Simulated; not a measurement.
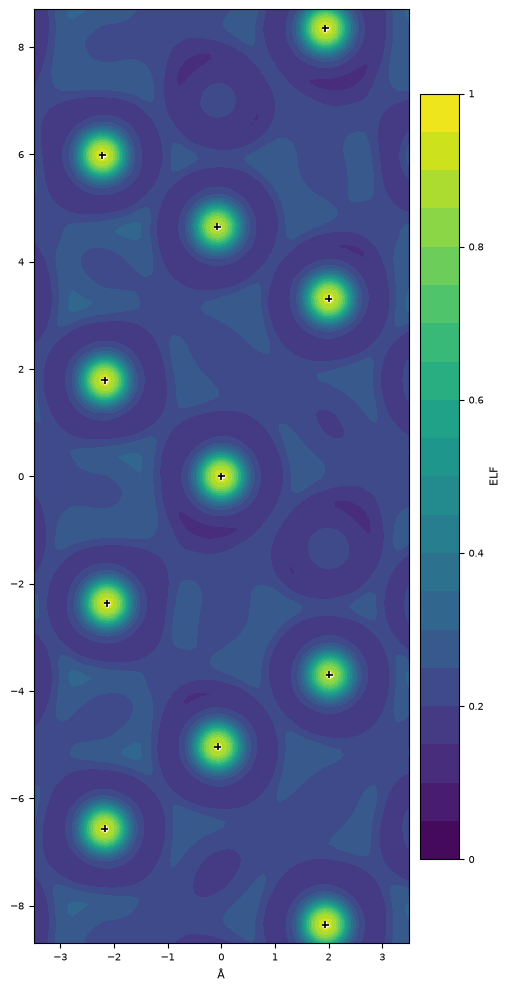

The ELF on a plane through atoms (crosses mark nuclei in the plane).

Level of theory: DFT PBE, scalar-relativistic, plane waves, PAW.

Candidates:
A. Cu (interface cell), a = 2.57 Å, b = 6.29 Å, c = 16.70 Å, α = 90.00°, β = 90.00°, γ = 90.00°. Computed without spin polarisation.
B. Ga₆AsP₄ (distorted or defective cell), a = 6.39 Å, b = 6.72 Å, c = 6.72 Å, α = 120.00°, β = 90.00°, γ = 90.00°. Computed without spin polarisation.
C. TiC, a = 3.06 Å, b = 3.06 Å, c = 4.12 Å, α = 90.00°, β = 90.00°, γ = 90.00°. Space group I4/mmm; changed on purpose from its base cell (strain +0.000 along x and y, -0.050 along z, atoms carried along); computed pressure about 16 GPa in this cell; computed without spin polarisation.

### Which candidate gave the map?

Candidate A: Cu on the (100) plane of the calculation cell, which holds Cu. Cu–Cu (2.48 Å): the ELF is about 0.20 at the midpoint; no shared electron pair shows on this line. Cu–Cu (2.53 Å): the ELF is about 0.20 at the midpoint (no shared electron pair shows on this line).

Cost: 3 timed runs behind this (inputs of 2 to 22 atoms) took 6 s to 5.9 min of wall time each, on 2 to 4 threads of various AMD EPYC and Intel Xeon processors. The hosts were shared with other jobs. The program was a development build.
